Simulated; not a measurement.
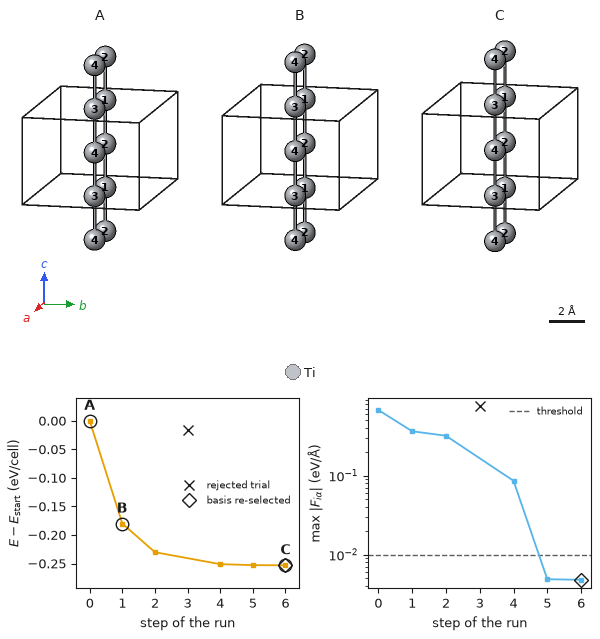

Frames of a relaxation of a wire of composition Ti, marked on the history of the run. The picture is a ball-and-stick view of the cell of the calculation, with the vacuum cut short, seen slightly off an axis.

Case: ladder chain of atoms.

These are results of an electronic-structure code, DFT PBE, scalar-relativistic, plane waves, PAW, not measurements.

The input:
```yaml
crystal:
  lattice:
    - [11.7, 0.0, 0.0]
    - [0.0, 9.3, 0.0]
    - [0.0, 0.0, 5.181074124]
  atoms:
    - { symbol: Ti, position: [0.3837579523, 0.5, 0.0], spin: 1.5 }
    - { symbol: Ti, position: [0.3837579523, 0.5, 0.5], spin: 1.5 }
    - { symbol: Ti, position: [0.6162420477, 0.5, 0.0], spin: 1.5 }
    - { symbol: Ti, position: [0.6162420477, 0.5, 0.5], spin: 1.5 }
basis:
  ecutwfc: 420
kpoints:
  mp_grid: { grid: [1, 1, 13] }
hamiltonian:
  xc: pbe
scf:
  occupations: { method: gaussian, width: 0.05 }
output:
  forces: true
  stress: true
  eigenvalues: true
  populations: true
  write_density: true
  write_potential: true
  elf: true
  volumetric_format: npy
magnetization:
  spin_polarized: true
relax:
  adjacent_minimum: "off"
  f_tol: 0.01
  max_steps: 45
  cell: { fix: [a, b, alpha, beta, gamma], stress_tol: 0.03 }
```

Run as
```bash
dft run input.yaml --threads 2 --pin off --max-ram 5120MiB --backend cpu --events-out ev --progress --plain --runs-dir out
```

Describe the path.

Answer. The largest moves relative to the structure's centre, 0.11 Å, are those of Ti1, Ti2, Ti3 and Ti4. Along the periodic axis the drawn cell goes c 5.181 → 5.404 Å (+4.3 %). Some distances before and after: Ti1–Ti3 2.720 → 2.510 Å, Ti1–Ti2 2.591 → 2.702 Å. The energy falls by 0.253 eV per cell of the calculation in 4 accepted moves (6 points after the start). The largest force component goes from 0.68 to 0.0048 eV/Å. The line search rejected the trial step at point 3 of the run, counted from 0. At 1 point the geometry stayed and the basis and grid were re-selected for the new cell (energy shift of 0.4 meV per cell of the calculation at most each time). Energy changes below include the shifts from bases selected anew. From step 0 to 1: Ti atoms move most (0.17 Å), energy −0.180 eV per cell of the calculation. From step 1 to 6: Ti atoms move most (0.06 Å), energy −73.1 meV per cell of the calculation.

| step | E − E(0), meV/atom | largest force component, eV/Å | note |
| --- | --- | --- | --- |
| 0 | 0.00 | 0.6791 |  |
| 1 | -45.01 | 0.3650 |  |
| 2 | -57.52 | 0.3202 |  |
| 3 | -4.19 | 0.7526 | rejected |
| 4 | -62.75 | 0.0862 |  |
| 5 | -63.18 | 0.0049 |  |
| 6 | -63.28 | 0.0048 | same geometry, new basis |

Limits of the set-up: the k-point mesh may be coarse for a cell with partly filled bands.

Time and hardware: the PBE cell relaxation behind this (4 atoms in its input) needed 1.8 min (wall time) on 2 threads of Arm Neoverse V2, with a peak memory of 0.9 GiB. The host was shared with other jobs. The program was a development build.
